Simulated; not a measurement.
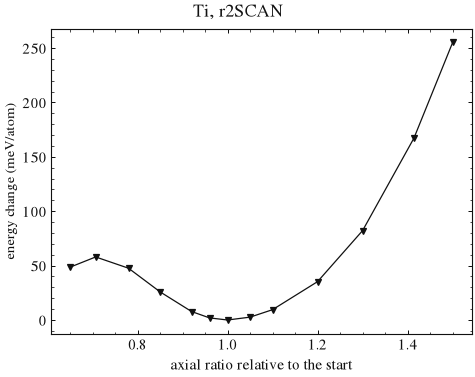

Computed with an electronic-structure code: deformation of a crystal at fixed volume, lengths along the axis scaled against those across it, fractional coordinates fixed, by plane-wave density functional theory with PAW datasets, free energies less that of the undisturbed cell; scalar-relativistic. Level: r2SCAN, no spin polarisation.

wave cutoff 500 eV; k mesh 22×22×22; occupations Gaussian; smearing width 0.15 eV; k shift (0, 0, 0) (mesh steps); start as given; path tetragonal; axis direction (0, 0, 1) (Cartesian unit vector).

Starting cell:
```xyz
1
Lattice="0.0000 2.0300 2.0300 2.0300 0.0000 2.0300 2.0300 2.0300 0.0000" Properties=species:S:1:pos:R:3 pbc="T T T"
Ti    0.0000    0.0000    0.0000
```

Caption: Energy change against relative axial ratio for Ti, space group Fm-3m (No. 225).

The energy change is 49 meV/atom at relative axial ratio 0.650 and 255 meV/atom at 1.500; the lowest computed point is at relative axial ratio 1.000 (0 meV/atom); the curve passes over a maximum at 0.707 (58 meV/atom) and turns down again towards the edge of the range.

Keep in mind: reference crystal is not relaxed.

Cost: 13 of the runs behind this (r2SCAN single point) took 8.7 to 22 s of wall time each (median 17 s), on one thread of Arm Neoverse V2. Launch command: `dft run input.yaml --threads 1 --pin off --max-ram 2560MiB --backend cpu --events-out ev --progress --plain --runs-dir out`. The hosts were shared, so the times are rough. The program was a development build.
